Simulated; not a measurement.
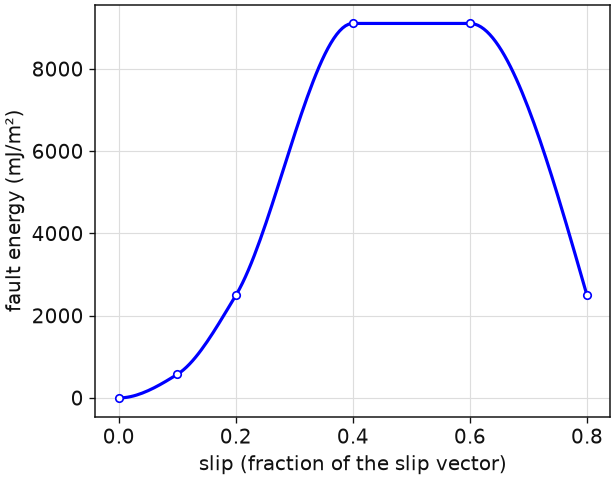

The figure shows the fault energy against slip for SiNi₃, space group Pm-3m (No. 221).

Structure:
```xyz
16
Lattice="0.0000 0.0000 -3.5063 -3.5063 3.5063 0.0000 7.0125 7.0125 0.0000" Properties=species:S:1:pos:R:3 pbc="T T T"
Si   -1.3148    2.1914   -3.5063
Si    2.1914    2.1914   -3.5063
Si    2.1914    5.6977   -3.5063
Si    5.6977    5.6977   -3.5063
Ni    5.6977    7.4508   -1.7531
Ni   -1.3148    3.9445   -1.7531
Ni    2.1914    3.9445   -1.7531
Ni    2.1914    7.4508   -1.7531
Ni    0.4383    2.1914   -1.7531
Ni    0.4383    5.6977   -1.7531
Ni    3.9445    5.6977   -1.7531
Ni    3.9445    9.2039   -1.7531
Ni    0.4383    0.4383   -3.5063
Ni    0.4383    3.9445   -3.5063
Ni    3.9445    3.9445   -3.5063
Ni    3.9445    7.4508   -3.5063
```

Method: rigid slide of a crystal across a plane by tilting cell vector c, one fault a cell, unrelaxed, by plane-wave density functional theory with PAW datasets, free energies less that of the undisturbed cell; scalar-relativistic. Level: PBE, no spin polarisation.

```csv
setting,value
wave cutoff,420 eV
k mesh,13×10×5
occupations,Gaussian
smearing width,0.15 eV
k shift,"(0, 0, 0) (mesh steps)"
start,relaxed
height of the cut,0 (fraction of cell vector c)
slip vector,"(1, 0) (multiples of cell vectors a and b)"
```

The points at slip 0.6 and 0.8 follow from computed ones by symmetry.

### How high is the barrier to slip, and is there a metastable fault?

The highest fault energy among the points, a lower bound to the barrier to rigid slip along this vector, is 9110 mJ/m² at slip 0.4; no local minimum, hence no metastable fault, shows among the points.

Keep in mind: no spin polarisation, a magnetic state may lie lower.

Timing: 4 of the runs behind this (PBE single point; inputs of 16 atoms) needed 51 s to 3.5 min of wall time each, on 2 threads of Intel Xeon 6975P-C (Granite Rapids). Launch command: `dft run input.yaml --threads 2 --pin off --max-ram 5120MiB --backend cpu --events-out ev --progress --plain --runs-dir out`. The hosts were shared, so the times are rough. The program was a development build.
